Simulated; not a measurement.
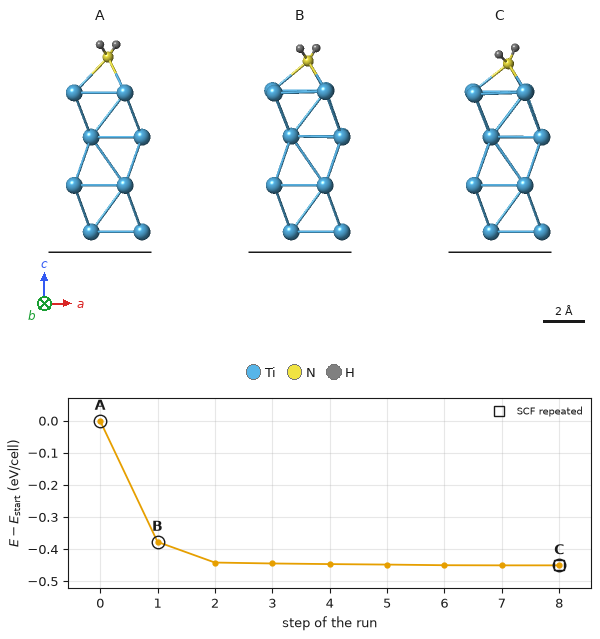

Frames of a constrained relaxation of a slab of composition Ti16H2N (cut from the P6_3/mmc phase), marked on the history of the run. The picture is a ball-and-stick view of the cell of the calculation, outlined in the plane, without the vacuum (origin shifted), seen along the b axis.

Case: 1 NH2 a cell, anchor, over a hollow Ti-Ti-Ti site. The slab is the (0 0 1) face of Ti with NH2 on it. 8 atoms are held fixed.

The calculation used DFT PBE+D3(BJ), scalar-relativistic, plane waves, PAW. Set-up: plane-wave cutoff 420 eV; k-point mesh 4 × 4 × 1; occupations gaussian; smearing width 0.1 eV; collinear spin; dipole correction; atoms relaxed in a fixed cell; force threshold 0.04 eV/Å; at most 100 steps.

> Describe the path.

The largest move is that of an H atom, 0.49 Å at 11° to the normal (−c side). By element the largest moves are H 0.49 Å, N 0.33 Å, Ti 0.08 Å. The lattice vectors keep their values. Near-neighbour distances that change, for instance: N–Ti 2.424 → 2.147 Å, N–Ti 2.424 → 2.216 Å, Ti–Ti 2.886 → 3.001 Å, Ti–Ti 2.886 → 2.772 Å. Among the angles between lasting bonds that change: Ti–N–H 99.7° → 85.5°, Ti–N–H 99.0° → 85.3°, Ti–N–Ti 73.1° → 85.2°. After 7 accepted moves (8 points after the start) the energy has fallen by 0.450 eV per cell of the calculation. The largest force component left free by the constraints goes from 2.1 to 0.0079 eV/Å. 1 step only repeated the SCF at the same geometry. The program noted that the starting moments weren't kept. From step 0 to 1: N and H atoms move most (0.19 Å), energy −0.377 eV per cell of the calculation. From step 1 to 8: an H atom moves most (0.30 Å), energy −73.1 meV per cell of the calculation.

```
step  E − E(0), meV/atom  largest force component, eV/Å                         note
   0                0.00                         2.1253                             
   1              -19.85                         1.0232                             
   2              -23.23                         0.2262                             
   3              -23.39                         0.1373                             
   4              -23.49                         0.1272                             
   5              -23.57                         0.0933                             
   6              -23.67                         0.0773                             
   7              -23.69                         0.0079                             
   8              -23.69                         0.0079  same geometry, SCF repeated
```

Limits of the set-up: the periodic images lie only 5.8 Å apart, so the values are limited by the cell's size.

Timing: the PBE+D3(BJ) relaxation behind this (19 atoms in its input) needed 10 min on 8 threads of Intel Xeon at 2.5 GHz (Skylake/Cascade Lake), with a peak memory of 3.9 GiB. Command: `dft run input.yaml --threads 8 --pin off --max-ram 20480MiB --backend cpu --events-out ev --progress --plain --runs-dir out`. The host was shared, so the time is rough. The program was a development build.
